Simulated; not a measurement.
# Calculations on In23CoP24

## 1. Relaxation

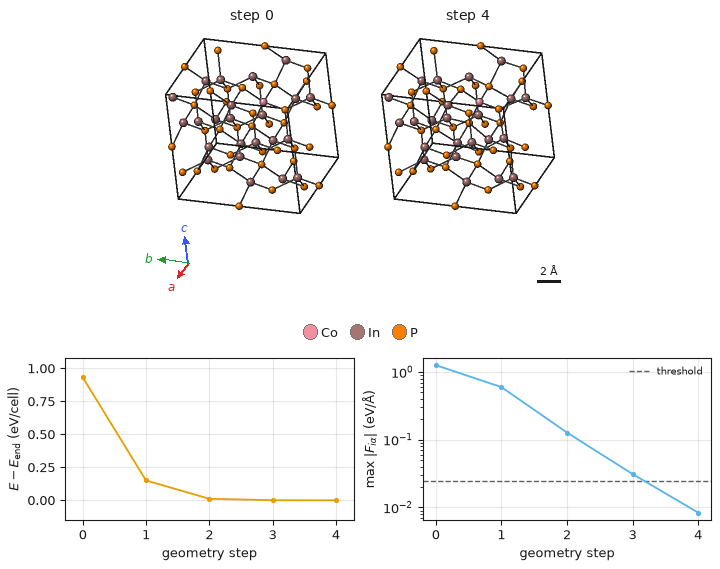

First and last geometry of a relaxation of a defect cell of composition In$_{23}$CoP$_{24}$, with the history of the run. A ball-and-stick model of the cell of the calculation (origin shifted), seen from a free direction.

Case: Co on a In site (b), charge +0, atoms relaxed at the host's cell.

Theory: DFT PBE, scalar-relativistic, plane waves, PAW. Settings: plane-wave cutoff 420 eV; k-point mesh 2 × 2 × 2; occupations gaussian; smearing width 0.01 eV; mesh shifted by (0.5, 0.5, 0.5); collinear spin; atoms relaxed in a fixed cell; force threshold 0.025 eV/Å; at most 45 steps.

Question: Read the history and describe the run.

Answer: It converged. Over 4 geometry steps the energy falls by 0.932 eV per cell of the calculation. The largest force component goes from 1.3 to 0.0084 eV/Å. The largest moves, 0.31 Å, are those of P atoms. Largest moves by element: P 0.31 Å, In 0.09 Å. Co stays in place. The cell stays as it was. Among the contacts that change: Co–P 2.578 → 2.272 Å, Co–P 2.587 → 2.304 Å, In–P 2.578 → 2.628 Å, In–P 2.578 → 2.606 Å. Among the angles between lasting bonds that change: P–In–P 109.6° → 116.7°, P–In–P 109.3° → 115.7°, In–P–In 109.3° → 103.1°.

## 2. Relaxation

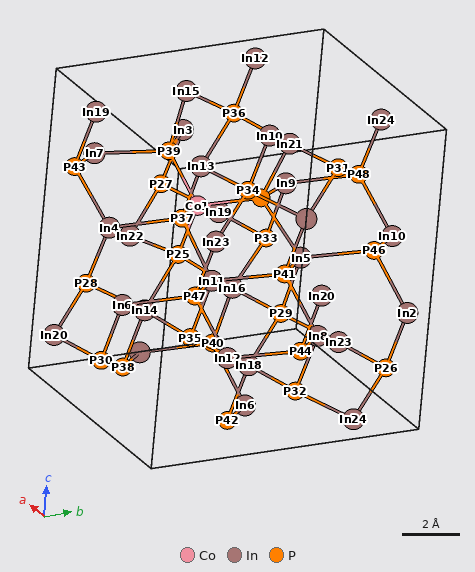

This is the input geometry for a relaxation of a defect cell of composition In$_{23}$CoP$_{24}$ (cell charge +1). The picture is a ball-and-stick view of the cell of the calculation, seen from a free direction.

Case: Co on a In site (b), charge +1, atoms relaxed at the host's cell.

All numbers below come from an electronic-structure code, DFT PBE, scalar-relativistic, plane waves, PAW.

Settings: plane-wave cutoff 420 eV; k-point mesh 2 × 2 × 2; occupations gaussian; smearing width 0.01 eV; mesh shifted by (0.5, 0.5, 0.5); collinear spin; atoms relaxed in a fixed cell; force threshold 0.025 eV/Å; at most 45 steps.

```xyz
48
Lattice="-8.4126 0.0000 -6.9051 4.2063 7.2855 -6.9051 4.2063 -7.2855 -6.9051" Properties=species:S:1:pos:R:3 pbc="T T T"
Co    0.0000   -2.4285  -10.3520
In    4.2063    4.8570  -10.3413
In    2.0621   -6.0007  -10.3750
In   -4.1247   -2.4282  -10.3750
In    2.0626    1.1435  -10.3750
In   -6.2992    1.2075  -10.3542
In   -2.0564   -6.0010  -10.3433
In    0.0007    4.8692  -10.3542
In    4.1221   -2.4231  -10.3433
In    6.2984    1.2088  -10.3542
In   -2.0657    1.1387  -10.3433
In   -4.2063    4.8570  -10.3824
In   -2.0699   -1.2353  -13.7402
In   -2.0477   -1.2424   -6.9418
In    0.0016   -4.8176  -13.7402
In    2.0510   -1.2482   -6.9418
In    0.0019    2.4334  -13.8164
In    0.0033    2.4244   -6.9113
In    4.2011   -4.8578   -6.9113
In   -6.2950   -1.2031   -6.9083
In    2.0682   -1.2325  -13.7402
In   -0.0033   -4.7949   -6.9418
In   -4.2038    2.4104  -13.8133
In    6.2925   -1.2074  -13.8133
P     0.0000   -2.4285   -8.0481
P     4.2063    4.8570   -7.7527
P     2.0936   -6.0628   -7.7817
P    -4.1942   -2.4245   -7.7817
P     2.1006    1.2017   -7.7817
P    -6.2918    1.2293   -7.7583
P     2.1090    1.2019  -14.6526
P    -0.0218    4.8647   -7.7583
P     4.2141   -2.4173   -7.7475
P    -2.0989    1.1915  -14.6634
P    -2.1168    1.2154   -7.7475
P     0.0000   -2.4285  -14.7110
P    -1.8467   -1.3598  -11.1341
P    -2.1007   -1.1816   -4.3338
P    -0.0022   -4.5621  -11.1341
P     2.1302   -1.2327   -4.3338
P    -0.0071    2.4311  -11.2241
P     0.0058    2.4333   -4.3190
P    -4.2050   -4.8644  -11.2241
P    -2.0894    6.1177  -11.2249
P     1.8489   -1.3636  -11.1341
P     4.1768    2.4143  -11.2388
P    -4.1729    2.3934  -11.2249
P     6.2623   -1.2256  -11.2249
```

**What does the optimiser find from here?**

The energy falls by 49.1 meV per cell of the calculation in 3 accepted moves (4 points after the start). Largest force component: 0.37 eV/Å at the start, 0.0027 eV/Å at the end. 1 step only repeated the SCF at the same geometry. The largest move is that of P25, 0.053 Å along [1 1 1]. By element the largest moves are P 0.053 Å, In 0.029 Å, Co 0.002 Å. The cell doesn't change. Some distances before and after: Co1–P25 2.304 → 2.253 Å, Co1–P37 2.272 → 2.232 Å, In13–P37 2.619 → 2.657 Å, In14–P25 2.612 → 2.647 Å.

After the run, drawn alike:

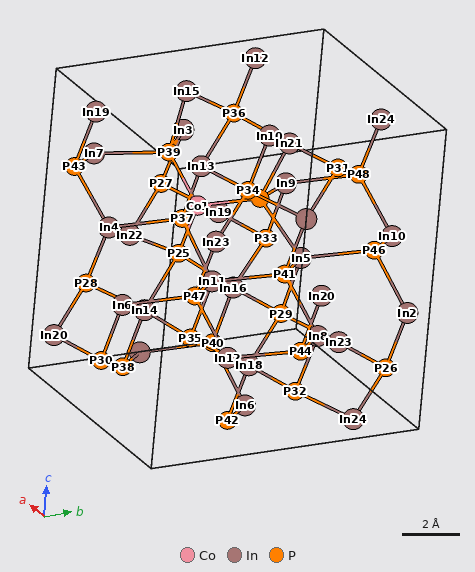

Limits of the set-up: the cell is charged, on a uniform background, and energies carry no finite-size correction.

## 3. Defect

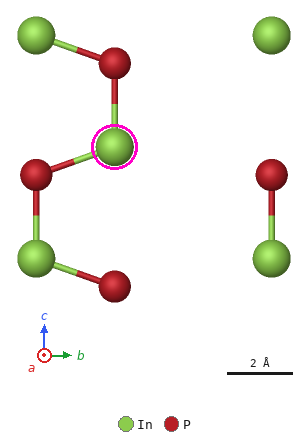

Perfect InP. Style: ball-and-stick. Shown: the atoms within 6.0 Å of one point, in a slice 3.4 Å thick across the line of sight, along the a axis.

Theory: DFT PBE, scalar-relativistic, plane waves, PAW. Set-up: plane-wave cutoff 420 eV; k-point mesh 2 × 2 × 2; occupations gaussian; smearing width 0.01 eV; mesh shifted by (0.5, 0.5, 0.5); collinear spin. The cell is small and the k-mesh coarse, so the numbers are rough. A uniform background neutralises the charged cell. The axes drawn are those of the host's conventional cell.

An indium atom is replaced by cobalt at the ringed place, in charge state +1. The supercell has 48 sites, and the atoms are relaxed at the host's cell.

**How do the neighbours respond?**

In the host the In atom has 4 P at 2.58 to 2.59 Å; the Co atom ends with 4 P at 2.23 to 2.25 Å. Of the host's atoms, a phosphorus atom moves furthest from its site, by 0.35 Å. The cell's net moment is 1.00 μB.

The relaxed defect, seen from the same direction:

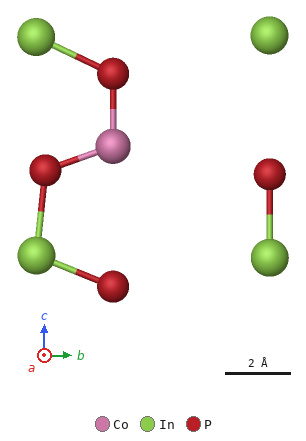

Wall-clock times with 48 atoms in the input, where recorded: PBE single point, 33 s; PBE relaxation (2 runs), 11 to 12 min each. They ran on 4 threads of Arm Neoverse V1. Launch command: `dft run input.yaml --threads 4 --pin off --max-ram 6144MiB --backend cpu --events-out ev --progress --plain --runs-dir out`. The times give a sense of scale, and aren't a controlled comparison. The machines were shared, so the times are rough. The program was a development build.
